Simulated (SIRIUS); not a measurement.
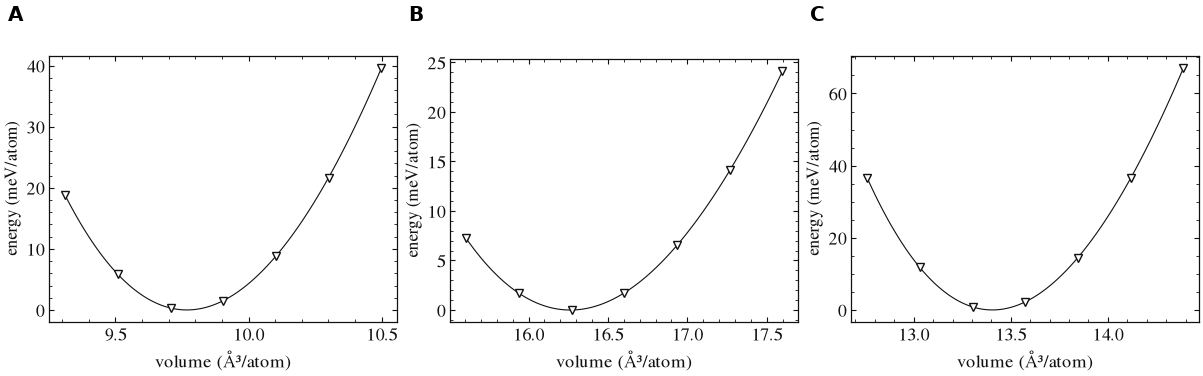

Each panel shows the energy against volume for one of these solids: Al, Fm-3m (No. 225); HfB₂, P6/mmm (No. 191); Ru, P6_3/mmc (No. 194).

Computed with SIRIUS 7.12.0: all-electron LAPW DFT, no spin polarisation; energies at scaled volumes of the given cell, shape and fractions fixed, counted from the fit's minimum, third-order Birch-Murnaghan fit. Level: WC.

Question: Which panel belongs to which solid?

Answer: A is HfB₂ (energy from 0.33 meV/atom to 39.64 meV/atom, V0 9.768 Å³/atom, B0 260 GPa); B is Al (energy from −0.01 meV/atom to 24.11 meV/atom, V0 16.26 Å³/atom, B0 81.3 GPa); C is Ru (energy from 0.89 meV/atom to 67.06 meV/atom, V0 13.4 Å³/atom, B0 343 GPa).

For HfB₂, limits of the calculation: the atomic fractions, and in a volume scan the shape, are frozen while scaling, which makes layered, chain and framework solids too stiff.

For Ru, limits of the calculation: the atomic fractions, and in a volume scan the shape, are frozen while scaling, which makes layered, chain and framework solids too stiff.

Cost: 3 timed runs behind this (WC equation of state) needed 75 s to 16 min of wall time each, on one thread of various Arm Neoverse and Intel Xeon processors. The hosts were shared, so the times are rough.
